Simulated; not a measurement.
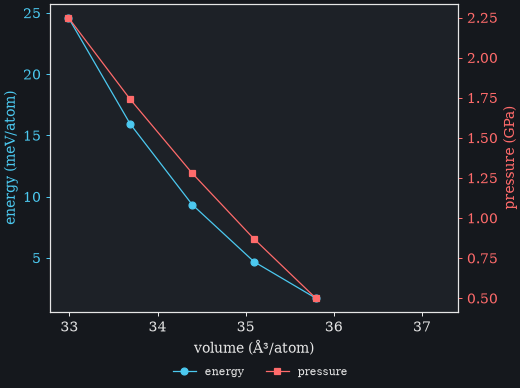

The figure shows the energy and pressure against volume for RbCl, space group Fm-3m (No. 225).

Starting cell:
```
CELL_PARAMETERS angstrom
0.00000 3.27400 3.27400
3.27400 0.00000 3.27400
3.27400 3.27400 0.00000
ATOMIC_POSITIONS crystal
Rb 0.00000 0.00000 0.00000
Cl 0.50000 0.50000 0.50000
```

How it was computed, with an electronic-structure code: plane-wave DFT, no spin polarisation; energies at scaled volumes of the given cell, shape and fractions fixed, counted from the fit's minimum, third-order Birch-Murnaghan fit. Level: HSE06.

- k mesh: 4×4×4
- occupations: Fermi–Dirac
- smearing width: 0.05 eV
- potentials: built-in PAW
- wave cutoff: 420 eV
- density cutoff: 1680 eV

The points at volume 36.50 Å³/atom and 37.20 Å³/atom are left out of the plot. What values does the calculation give there?

```csv
volume (Å³/atom),energy (meV/atom),pressure (GPa)
36.50,0.23,0.18
37.20,0.10,-0.11
```

Timing: the HSE06 equation of state behind this (2 atoms in its input) took 52 s of wall time on 2 threads of AMD EPYC 7R13 (Zen 3). The host was shared, and the program was a development build.
